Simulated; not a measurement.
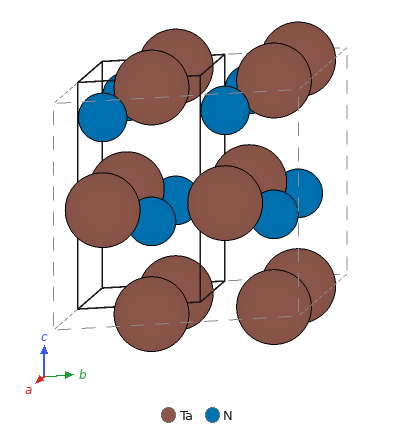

We look at a spheres-only model of the crystal slightly off an axis. A 2×2×1 array of cells is drawn; the conventional unit cell has the solid edges.

TaN, space group P6_3mc (No. 186), a = 2.95 Å, b = 2.95 Å, c = 5.21 Å, α = 90.00°, β = 90.00°, γ = 120.00°.

All computed values are from DFT PBEsol, scalar-relativistic, plane waves, PAW. Settings: wavefunction cutoff 420 eV, a 15×15×8 sampling of the Brillouin zone, Gaussian smearing of 0.1 eV, no spin polarisation.

Question: What does the calculation say: metal or gapped?

Answer: No gap: in this calculation bands cross the Fermi level.

Question: What is the computed pressure?

Answer: The computed pressure is 162.8 GPa (compressed: it would expand). The stress isn't hydrostatic: its largest component is 210.6 GPa in size.

The starting point was a structure as deposited in the Crystallography Open Database. The cell was then strained or its atoms displaced on purpose. It was the input of a calculation with the program.

At this level of theory the cell isn't at rest (compressed, at 163 GPa and forces up to 7.2 eV/Å), so its distances can differ from those at equilibrium, the more so the softer the solid.

The PBEsol single point behind this (4 atoms in its input) took 11 s of wall time on one thread (processor not recorded). The program was a development build.
